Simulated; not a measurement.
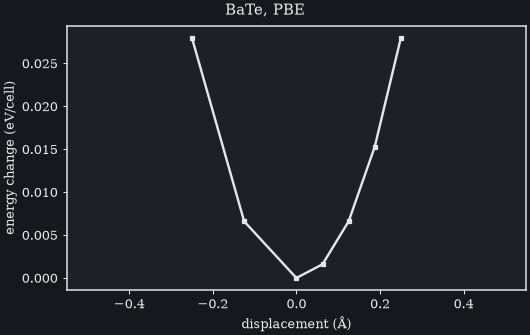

Plotted: energy change against displacement for BaTe, space group Pm-3m (No. 221).

Starting cell:
```
CELL_PARAMETERS angstrom
4.26247 0.00000 0.00000
0.00000 4.26247 0.00000
0.00000 0.00000 4.26247
ATOMIC_POSITIONS crystal
Ba 0.00000 0.00000 0.00000
Te 0.50000 0.50000 0.50000
```

Computed with an electronic-structure code: all atoms of one element of a crystal moved along a line, all else fixed, by plane-wave density functional theory with PAW datasets, free energies less that of the undisturbed cell; scalar-relativistic. Level: PBE, no spin polarisation.

- wave cutoff: 420 eV
- k mesh: 6×6×6
- occupations: Gaussian
- smearing width: 0.05 eV
- k shift: (0, 0, 0) (mesh steps)
- start: as given
- moved element: Ba
- direction: (0, 1, 0) (Cartesian unit vector)

The points at displacement −0.375, −0.125, 0.25 and 0.5 follow from computed ones by symmetry.

The points at displacement −0.5000 Å, −0.3750 Å, 0.3125 Å, 0.3750 Å, 0.4375 Å and 0.5000 Å are left out of the plot. What values does the calculation give there?

| displacement (Å) | energy change (eV/cell) |
| --- | --- |
| −0.5000 | 0.1275 |
| −0.3750 | 0.0672 |
| 0.3125 | 0.0451 |
| 0.3750 | 0.0672 |
| 0.4375 | 0.0945 |
| 0.5000 | 0.1275 |

Caveats: reference crystal is not relaxed.

Time and hardware: 9 of the runs behind this (PBE single point; inputs of 2 atoms) took 1.6 to 6.9 s of wall time each (median 4.4 s), on one thread (processor not recorded). The program was a development build.
